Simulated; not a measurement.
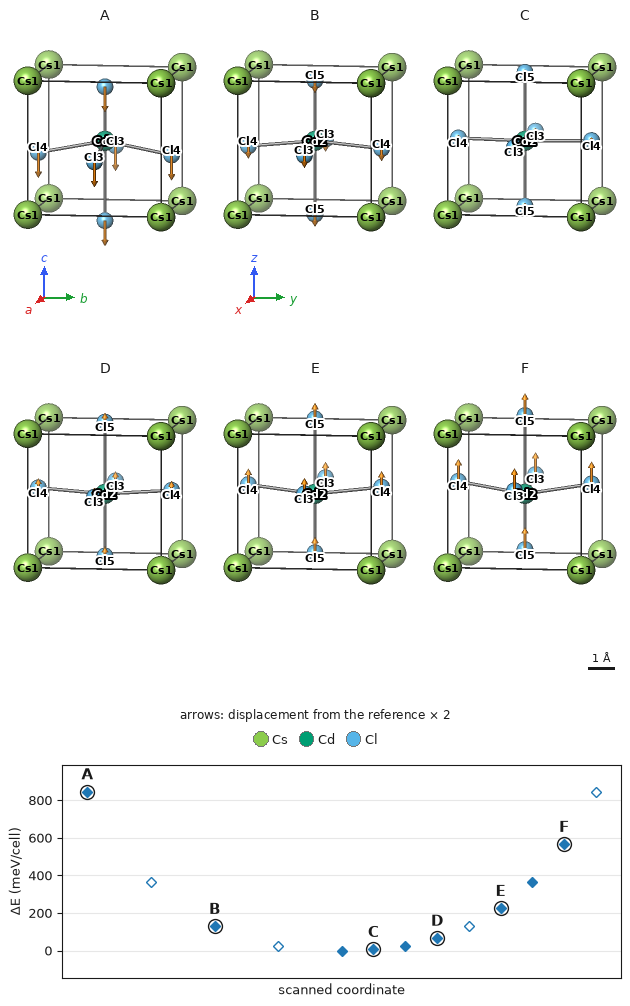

Frames of a one-coordinate scan of solid CsCdCl3 (Pm-3m). Hollow markers are points alike by symmetry, not computed again. The picture is a ball-and-stick view of the cell of the calculation, seen along the a axis, with a slight tilt. Orange arrows: displacements from the reference.

Theory: DFT LDA, scalar-relativistic, plane waves, PAW. Set-up: plane-wave cutoff 420 eV; k-point mesh 6 × 6 × 6; occupations gaussian; smearing width 0.05 eV; no spin polarisation. Energies (free energies at the smearing named) are counted from the cell as listed in its source, which wasn't relaxed.

What is being scanned?

The whole Cl sublattice is shifted rigidly, along Cartesian [0 0 1], all else fixed. In the frames the displacement is −0.50 Å (A), −0.25 Å (B), 0.0625 Å (C), 0.1875 Å (D), 0.3125 Å (E), 0.4375 Å (F). Of the computed points the lowest is at the displacement 0.00 Å, 0 meV/cell. At the ends of the scan the energy is 845 meV/cell (−0.50 Å) and 845 meV/cell (0.50 Å). A fit over the points gives a curvature at zero of about 3.5 eV/Å² per cell. The well is symmetric. At the highest point the shortest interatomic distance is 2.10 Å, against 2.60 Å in the reference. The distortion takes the space group from Pm-3m to P4mm.

Run times: 9 of the runs behind this (LDA single point; inputs of 5 atoms) took 5.4 to 19 s of wall time each (median 13 s), on one thread of Arm Neoverse V1 or Arm Neoverse V2. Launch command: `dft run input.yaml --threads 1 --pin off --max-ram 2560MiB --backend cpu --events-out ev --progress --plain --runs-dir out`. The hosts were shared, so the times are rough. The program was a development build.
